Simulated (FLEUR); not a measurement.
System: wurtzite ZnO, space group P6_3mc (No. 186), 4 atoms in the cell.

```cif
data_structure
_symmetry_space_group_name_H-M 'P 1'
_symmetry_Int_Tables_number 1
_cell_length_a 3.2493
_cell_length_b 3.2493
_cell_length_c 5.2057
_cell_angle_alpha 90.000
_cell_angle_beta 90.000
_cell_angle_gamma 120.000
_cell_volume 47.60
loop_
_atom_site_label
_atom_site_type_symbol
_atom_site_fract_x
_atom_site_fract_y
_atom_site_fract_z
_atom_site_occupancy
Zn1 Zn 0.66667 0.33333 0.00000 1
Zn2 Zn 0.33333 0.66667 0.50000 1
O1 O 0.33333 0.66667 0.87901 1
O2 O 0.66667 0.33333 0.37901 1
```

Computed with FLEUR: LDA, all-electron, no spin polarisation, no spin-orbit coupling, 9×9×5 k mesh.

Predict the main features of the band structure and density of states. The path is Γ–M–K–Γ–A–L–H–A|L–M|K–H.

The bands leave a gap. The gap along this path is 0.75 eV and direct: both edges lie at Γ. Two bands meet at the valence-band top at Γ: it is doubly degenerate (spin aside). The next level lies only 0.07 eV lower. The top valence band spans 1.8 eV and the lowest conduction band 7.1 eV. The direct gaps are 3.80 eV at A, 9.27 eV at K and 0.75 eV at Γ.

LDA, GGA and most meta-GGA functionals understate gaps.

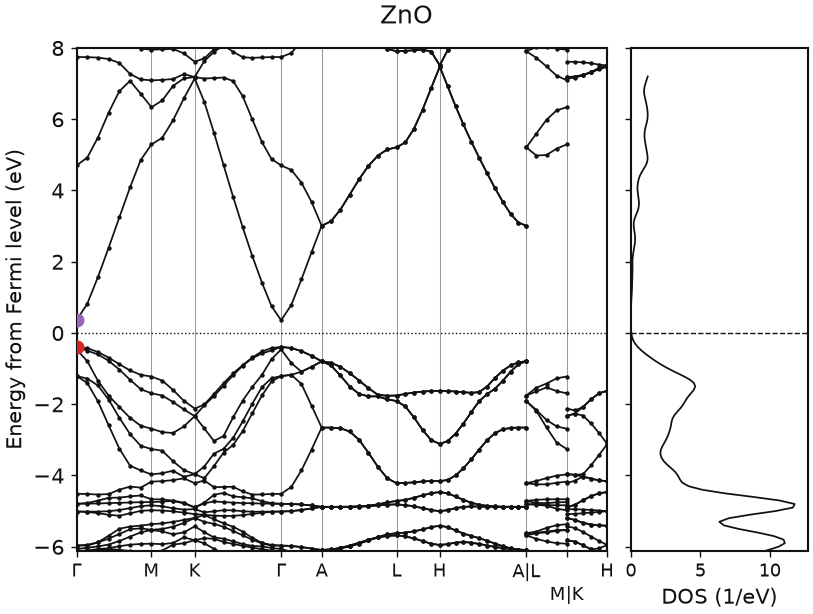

Band structure and density of states. Energies are counted from the Fermi level. The DOS curve is built from the levels of the k mesh with Gaussians 0.55 eV wide, which also blur the band edges; ripples of that width can come from the mesh.

The LDA band structure behind this (4 atoms in its input) needed 2.5 min (wall time) on 4 MPI ranks of Intel Xeon at 2.5 GHz (Skylake/Cascade Lake). The command was `inpgen -f crystal.txt -profile fastHighL; mpirun -n 4 fleur_MPI -pe_per_kpt 1; mpirun -n 4 fleur_MPI -pe_per_kpt 1 (bands)`. The host was shared with other jobs, which can slow a run.
